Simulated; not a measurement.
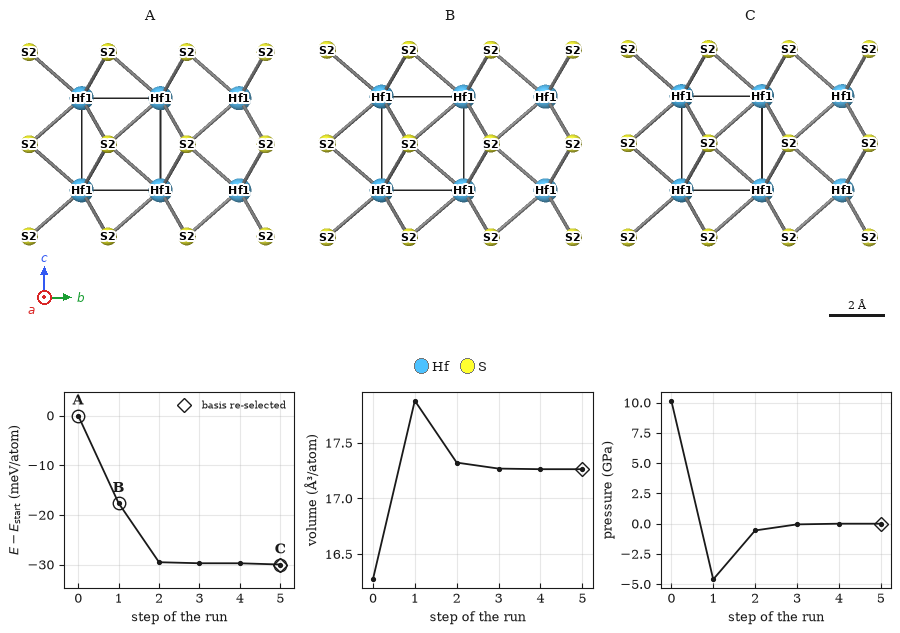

Frames of a relaxation of crystalline HfS (set up in P-6m2), marked on the history of the run. Style: ball-and-stick. Shown: the cell of the calculation, repeated 1 × 2 × 1 with one cell outlined, along the a axis.

Case: relaxed under PBE.

Method: DFT PBE, scalar-relativistic, plane waves, PAW. Set-up: plane-wave cutoff 420 eV; k-point mesh 12 × 12 × 12; occupations fermi dirac; smearing width 0.15 eV; no spin polarisation; cell and atoms relaxed; force threshold 0.001 eV/Å; at most 60 steps.

> What happens along the run?

No atom moves by more than 0.005 Å relative to the cell. Cell: a = b 3.336 → 3.399 Å (+1.9 %), c 3.377 → 3.451 Å (+2.2 %). Volume +6.1 %. Some distances before and after: Hf1–Hf1 3.377 → 3.451 Å, Hf1–Hf1 (another image) 3.336 → 3.399 Å, Hf1–S2 2.561 → 2.613 Å. The space group stays P-6m2 (No. 187). After 4 accepted moves (5 points after the start) the energy has fallen by 30.0 meV per atom. All forces vanish by symmetry, so only the cell relaxes. The pressure goes from 10.16 to 0.00 GPa. At 1 point the geometry stayed and the basis and grid were re-selected for the new cell (energy shift of 0.2 meV per atom at most each time). Cost: 40 s on 1 thread of Arm Neoverse V2, on a shared host, peak memory 0.39 GiB. Energy changes below include the shifts from bases selected anew. From step 0 to 1: volume +9.9 %, energy −17.6 meV per atom. From step 1 to 5: volume −3.4 %, energy −12.4 meV per atom.

```csv
step,"E − E(0), meV/atom","pressure, GPa","volume, Å³/atom",note
0,0.00,10.16,16.273,
1,-17.62,-4.60,17.879,
2,-29.52,-0.56,17.323,
3,-29.72,-0.06,17.269,
4,-29.73,0.00,17.263,
5,-29.97,0.00,17.263,"same geometry, new basis"
```
